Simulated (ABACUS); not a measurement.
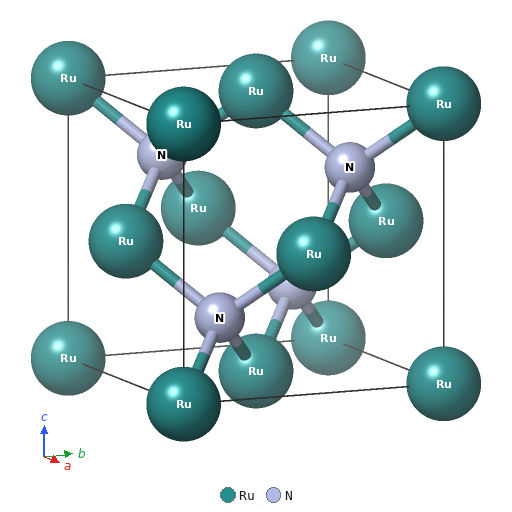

System: RuN, space group F-43m (No. 216). The picture shows the conventional cell.

Starting cell:
```yaml
crystal:
  lattice:
    - [0.00000, 2.28214, 2.28214]
    - [2.28214, 0.00000, 2.28214]
    - [2.28214, 2.28214, 0.00000]
  atoms:
    - { symbol: Ru, position: [0.00000, 0.00000, 0.00000] }
    - { symbol: N, position: [0.25000, 0.25000, 0.25000] }
```

Computed with ABACUS 3.10.1: DFT in plane waves or numerical atomic orbitals with pseudopotentials, no spin polarisation; energies at scaled volumes of the given cell, shape and fractions fixed, counted from the fit's minimum, third-order Birch-Murnaghan fit. Level: PBEsol.

k mesh 10×10×10; occupations Fermi–Dirac; smearing width 0.05 eV; potentials PseudoDojo NC SR 0.4.1 PBEsol standard; wave cutoff 1143 eV; density cutoff 4572 eV; program settings basis pw.

What does the calculation give for the energy and pressure against volume? The volume takes the values 11.17, 11.41, 11.65, 11.89, 12.12, 12.36, 12.60 Å³/atom.

A third-order Birch–Murnaghan fit gives V0 = 11.42 Å³/atom, B0 = 290 GPa and B′ = 4.6. The energy is 5.04 meV/atom at volume 11.17 Å³/atom and 91.60 meV/atom at 12.60 Å³/atom; the lowest computed point is at volume 11.41 Å³/atom (0.01 meV/atom). The pressure falls from 6.60 GPa at volume 11.17 Å³/atom to −22.73 GPa at 12.60 Å³/atom, and changes sign near 11.42 Å³/atom.

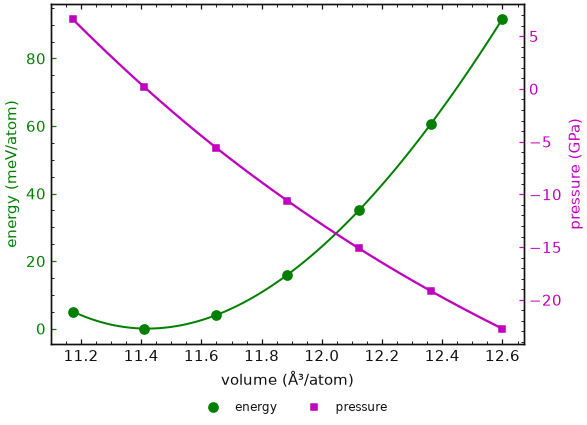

Time and hardware: 8 timed runs behind this (PBEsol equation of state; inputs of 2 atoms) took 5.3 to 46 s of wall time each (median 6.2 s), on 4 MPI ranks of Intel Xeon Platinum 8559C (Emerald Rapids). Launch command: `OMP_NUM_THREADS=1 mpirun -np 4 abacus > log`. The hosts were shared, so the times are rough.
